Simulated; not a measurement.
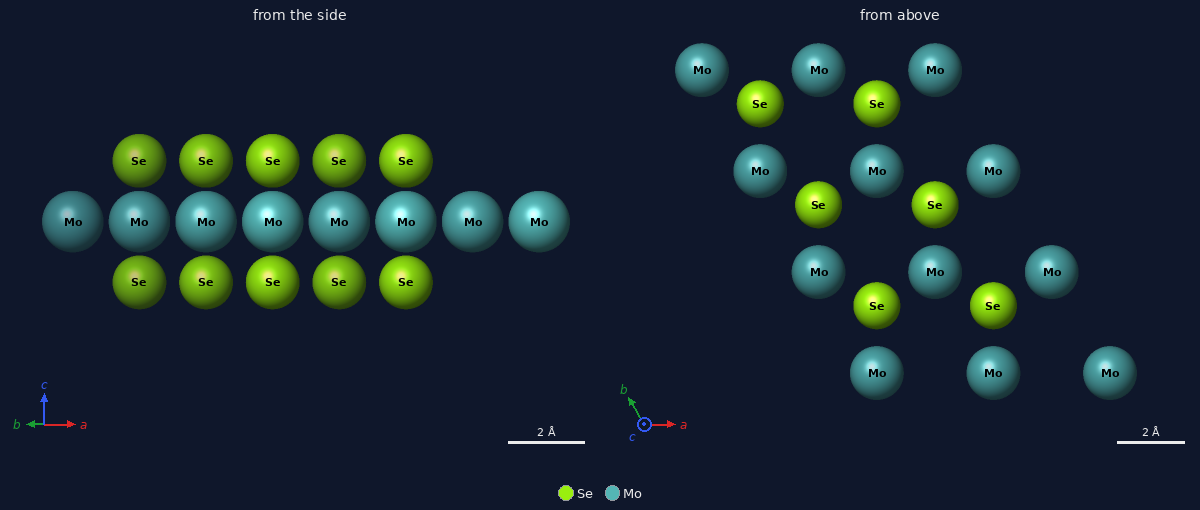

A spheres-only picture of a periodic sheet, seen from the side and from above. The surface normal points up in side views; the vacuum is left out. 2×3 cells are drawn in the plane, with atoms at the edges repeated.

The cell holds 1 Mo, 2 Se.

Are the two faces alike, and what ends them?

Answer. The top face ends in Se, the bottom face in Se. The two faces are alike.

How far apart are the outermost atoms along the normal?

Answer. About 3.2 Å from the lowest to the highest atom.

Go down through the slab and list the planes.

Answer. Three planes: Se / Mo / Se.

Its origin is a structure based on an entry of the Crystallography Open Database, from which a slab or single sheet was cut. The cell was then strained or its atoms displaced on purpose. The atoms were relaxed in a fixed cell with DFT PBE+D3(BJ), scalar-relativistic, plane waves, PAW.

Cost: the PBE+D3(BJ) relaxation behind this (3 atoms in its input) took 17 s on 2 threads of AMD EPYC 9R45 (Zen 5), with a peak memory of 0.7 GiB. The host was shared, and the program was a development build.
